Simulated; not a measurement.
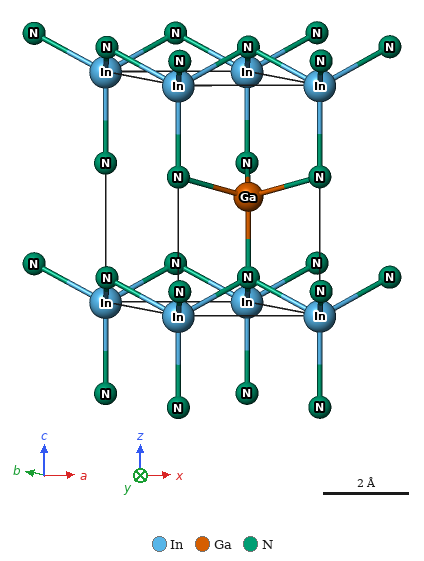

A crystal of InGaN2 (P3m1): N3 (one in each cell of 4 atoms) is moved over the plane of the Cartesian directions x and z, all else fixed. The picture shows the reference cell. A ball-and-stick model of the cell of the calculation, seen nearly along the normal of the scanned plane.

Computed with DFT PBEsol, scalar-relativistic, plane waves, PAW. Settings: plane-wave cutoff 420 eV; k-point mesh 12 × 12 × 6; occupations gaussian; smearing width 0.03 eV; no spin polarisation. Energies (free energies at the smearing named) are counted from the relaxed crystal.

Input file:
```yaml
crystal:
  lattice:
    - [3.3535558108, 0.0, 0.0]
    - [-1.6767779054, 2.9042645252, 0.0]
    - [0.0, 0.0, 5.4997131245]
  atoms:
    - { symbol: In, position: [0.0, 0.0, 0.9971100055] }
    - { symbol: Ga, position: [0.6666666667, 0.3333333333, 0.4959163612] }
    - { symbol: "N", position: [0.6666666667, 0.3333333333, 0.1460088817] }
    - { symbol: "N", position: [0.0, 0.0, 0.6025637517] }
basis:
  ecutwfc: 420
kpoints:
  mp_grid: { grid: [12, 12, 6] }
hamiltonian:
  xc: pbesol
scf:
  occupations: { method: gaussian, width: 0.03 }
output:
  forces: true
  stress: true
  eigenvalues: true
```

Run as
```bash
dft run input.yaml --threads 2 --pin off --max-ram 5120MiB --backend cpu --events-out ev --progress --plain --runs-dir out
```

Q: What energies does the calculation give on a grid with rows −0.30, −0.15, 0.00, 0.15, 0.30 and columns −0.30, −0.15, 0.00, 0.15, 0.30 (displacement along x (Å); displacement along z (Å))?

A: Rows: displacement along x (Å); columns: displacement along z (Å); values in meV/cell.

```csv
,−0.30,−0.15,0.00,0.15,0.30
−0.30,1648,1027,623,631,1340
−0.15,822,375,149,340,1266
0.00,563,170,0,251,1250
0.15,822,375,149,340,1266
0.30,1648,1027,623,631,1340
```

In pairs of (displacement along x (Å); displacement along z (Å)): the lowest computed point lies at (0.00, 0.00) (0 meV/cell), the highest at (−0.30, −0.30), (0.30, −0.30) (1648 meV/cell).

Time and hardware: 13 of the runs behind this (PBEsol single point; inputs of 4 atoms) needed 6.6 to 29 s of wall time each (median 25 s), on 2 threads of Arm Neoverse V1. The hosts were shared, and the program was a development build.
